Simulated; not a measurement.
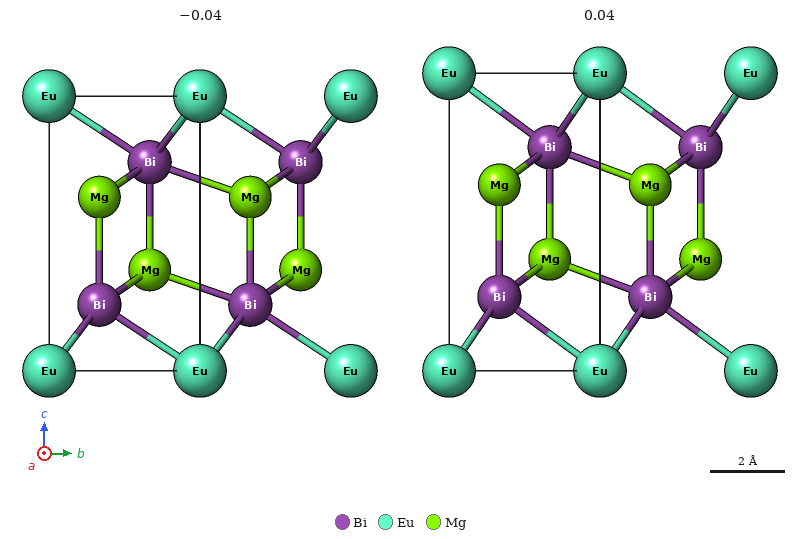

A crystal of EuMg$_{2}$Bi$_{2}$ (set up in P-3m1), held at several strains, with the atoms relaxed (per unit of the tabulated number the cell is strained by 1.0 along c). The picture shows the first and the last member. Style: ball-and-stick. Shown: the cell of the calculation, repeated 1 × 2 × 1 with one cell outlined, along the a axis.

Computed with an electronic-structure code: PBEsol, built-in PAW. Set-up: plane-wave cutoff 420 eV; k-point mesh 6 × 6 × 3; occupations fermi-dirac; smearing width 0.05 eV; collinear spin; atoms relaxed in a fixed cell; force threshold 0.01 eV/Å.

```tsv
strain	energy (meV/atom)
−0.04	−0.87
−0.02	−2.71
−0.01	−1.90
0	0.00
0.01	?
0.02	6.87
0.04	17.60
```

> Fill in the missing row.

A parabola through three neighbouring rows (−0.01, 0, 0.02) gives, with Lagrange weights, (−0.3333)(−1.90) + (1.0000)(0.00) + (0.3333)(6.87) = 2.92 meV/atom. The calculation gives 2.94 meV/atom. The estimate is 0.02 meV/atom too low. The lowest tabulated energy lies at −0.02, so the unstrained cell isn't a minimum along this strain at this level. From the first member to the last: Bi–Eu 3.297 → 3.420 Å, Bi–Mg 2.946 → 3.067 Å, Bi–Mg 2.916 → 2.941 Å.

The whole series:

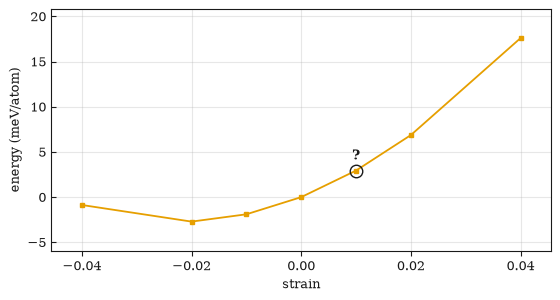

Whether another phase lies lower wasn't checked.

Limits of the set-up: 4f states are treated without a Hubbard U.

Run times: 7 timed runs behind this (PBEsol relaxation; inputs of 5 atoms) needed 26 to 33 s of wall time each (median 30 s), on 2 threads of Arm Neoverse V2. Launch command: `dft run input.yaml --threads 2 --pin off --max-ram 5632MiB --backend cpu --events-out ev --progress --plain --runs-dir out`. The hosts were shared with other jobs. The program was a development build.
